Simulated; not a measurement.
Input file:

```
crystal:
  lattice:
    - [2.117877336, 1.2227570501, 6.9370565543]
    - [-2.117877336, 1.2227570501, 6.9370565543]
    - [0.0, -2.4455141002, 6.9370565543]
  atoms:
    - { symbol: In, position: [0.6245463283, 0.6245463283, 0.6245463283] }
    - { symbol: Ga, position: [0.124863898, 0.124863898, 0.124863898] }
    - { symbol: As, position: [0.0051024309, 0.0051024309, 0.0051024309] }
    - { symbol: As, position: [0.4954883428, 0.4954883428, 0.4954883428] }
basis:
  ecutwfc: 420
kpoints:
  mp_grid: { grid: [12, 12, 12] }
hamiltonian:
  xc: pbesol
scf:
  occupations: { method: gaussian, width: 0.1 }
output:
  forces: true
  stress: true
  eigenvalues: true
  write_density: true
  write_potential: true
  elf: true
  volumetric_format: npy
relax:
  adjacent_minimum: "off"
  f_tol: 0.01
  max_steps: 30
  cell: { stress_tol: 0.1, fix: [volume] }
```

Launched as:

```sh
dft run input.yaml --threads 1 --pin off --max-ram 2560MiB --backend cpu --events-out ev --progress --plain --runs-dir out
```

Below, planes, directions and counts refer to the conventional cell (a = 4.24 Å, b = 4.24 Å, c = 20.80 Å, α = 90.00°, β = 90.00°, γ = 120.00°).

The fields are those of the run's last geometry, not of the input's.

Space group R3m; a structure from a database of computed crystals, not necessarily the ambient phase; changed on purpose from its base cell (volume × 1.06, shape and atoms relaxed); computed pressure about −3 GPa in this cell.

The calculation used DFT PBEsol, scalar-relativistic, plane waves, PAW.

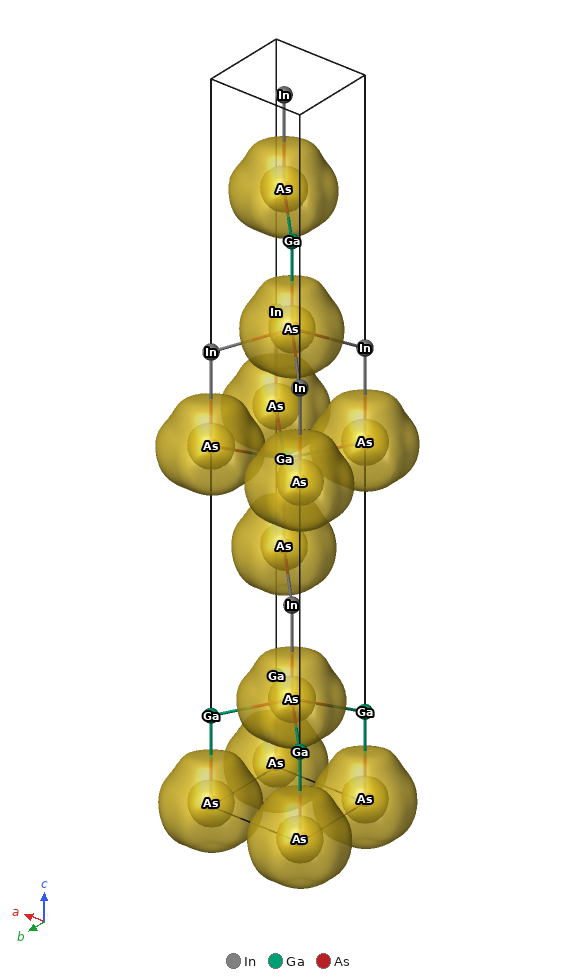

InGaAs2. Isosurface of the ELF at 0.55 (yellow), seen at an oblique angle. Only the valence region is drawn (cores and ρ < 0.01 e/Å³ removed). Sticks mark near contacts.

Core electrons are frozen (PAW), and the valence fields are smoothed inside the atomic spheres.

**Describe the localisation domains.**

The surface consists of six regions on As in which the atom's valence shell and bonds are merged, counted in one cell of 12 atoms. Any copies at cell faces, edges or corners count once. Along the contacts the grid gives the following. Ga–As (2.49 Å): the ELF peaks at about 0.75 between the atoms. In–As (2.63 Å): the ELF peaks at about 0.75 between the atoms.

**Does the calculation give a band gap?**

It has no gap at the Fermi level at this level of theory.

Timing: the PBEsol fixed-volume relaxation behind this (4 atoms in its input) needed 2.7 min of wall time on one thread of Intel Xeon 6975P-C (Granite Rapids), with a peak memory of 0.83 GiB. The host was shared with other jobs. The program was a development build.
